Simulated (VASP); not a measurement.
System: TlO₃Cl, space group R3m (No. 160), 5 atoms in the primitive cell.

```cif
data_structure
_symmetry_space_group_name_H-M 'R3m:H'
_symmetry_Int_Tables_number 160
_cell_length_a 6.1164
_cell_length_b 6.1164
_cell_length_c 8.7258
_cell_angle_alpha 90.000
_cell_angle_beta 90.000
_cell_angle_gamma 120.000
_cell_volume 282.70
loop_
_atom_site_label
_atom_site_type_symbol
_atom_site_symmetry_multiplicity
_atom_site_Wyckoff_symbol
_atom_site_fract_x
_atom_site_fract_y
_atom_site_fract_z
_atom_site_occupancy
Tl1 Tl 3 a 0.33333 0.66667 0.66601 1
Cl1 Cl 3 a 0.33333 0.66667 0.17782 1
O1 O 9 b 0.20106 0.79894 0.24317 1
```

VASP; SCAN with D3 dispersion, VASP PAW PBE potentials, release 64 (Tl_d, Cl, O), no spin polarisation, no spin-orbit coupling, 6×6×6 k mesh, 520 eV cutoff.

Predict the main features of the density of states.

There is a gap; over the k points computed it is 4.68 eV (indirect; the smallest direct gap on the k mesh is 4.77 eV). Within the window shown, the tallest peak of the filled states lies 0.3 eV under the valence-band top, at about 6.8 states per eV and cell.

The PAW data sets were made with another functional. Spin-orbit coupling is left out, which matters for Tl. The cell is at −4 GPa in this functional. The cell comes from a database of computed structures, and whether it is the stable form of this composition wasn't checked.

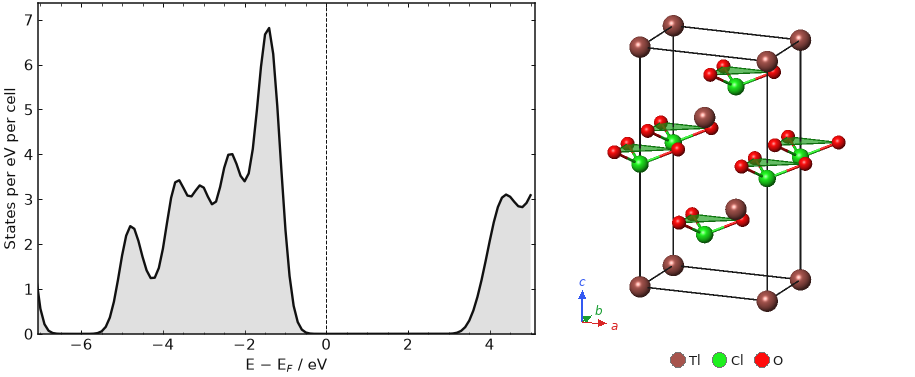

Density of states, beside the structure. Energies are counted from the Fermi level. The DOS curve is built from the levels of the k mesh with Gaussians 0.55 eV wide, which also blur the band edges; ripples of that width can come from the mesh.

Timing: the SCAN+D3 band structure behind this (5 atoms in its input) took 27 min of wall time on one MPI rank of AMD EPYC 7R43 (Zen 3). Command: `mpirun -np 1 vasp_std > vasp.out`. The host was shared with other jobs, which can slow a run.
